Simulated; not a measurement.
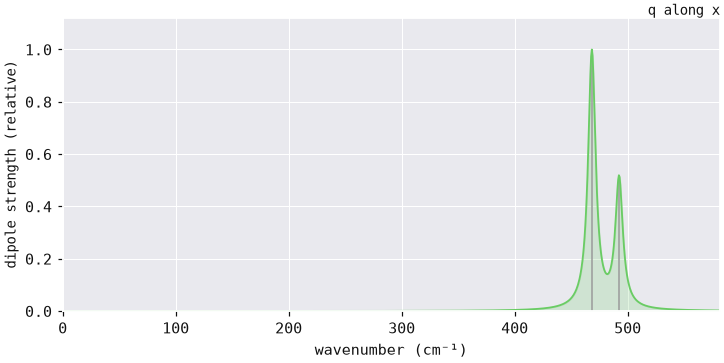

The plot gives the computed polar optical modes, transverse and longitudinal, approaching the zone centre along x for GaP, space group F-43m (No. 216). Lines are broadened by Lorentzians of 8 cm⁻¹ full width; the spectrum is scaled to its strongest line.

The given structure:
```
Ga P
1.0
     0.00000    2.52595    2.52595
     2.52595    0.00000    2.52595
     2.52595    2.52595    0.00000
Ga P
1 1
Direct
  0.00000 0.00000 0.00000
  0.75000 0.75000 0.75000
```

Calculation: optical phonons of an insulator on the approach to the zone centre along x, y and z with the field of polar modes, imaginary frequencies are negative; plane waves with PAW datasets. Level: PBE, no spin polarisation.

wave cutoff 420 eV; k mesh 10×10×10; occupations fixed; pressure 35 GPa.

Question: Which of the stronger lines are transverse and which longitudinal?

Answer: The transverse (TO, twofold) lines lie at 468.3 and the longitudinal (LO) ones at 492.4 cm⁻¹, the same along x, y and z by the cubic symmetry.

Limits of the calculation: response not fully shown to be converged on the k mesh.

The computed values:

| at | frequency (cm⁻¹) | degeneracy | dipole strength ((D/Å)²/amu) |
| --- | --- | --- | --- |
| x | 468.3 | 2 | 6.8 |
| x | 492.4 | 1 | 3.4 |

Cost: the PBE phonon run behind this took 1.7 min of wall time on one thread of Intel Xeon Platinum 8259CL (Skylake/Cascade Lake), with a peak memory of 0.65 GiB. The command was `dft run input.yaml --threads 1 --pin off --max-ram 3072MiB --backend cpu --events-out ev --progress --plain --runs-dir out`. The host was shared with other jobs. The program was a development build.
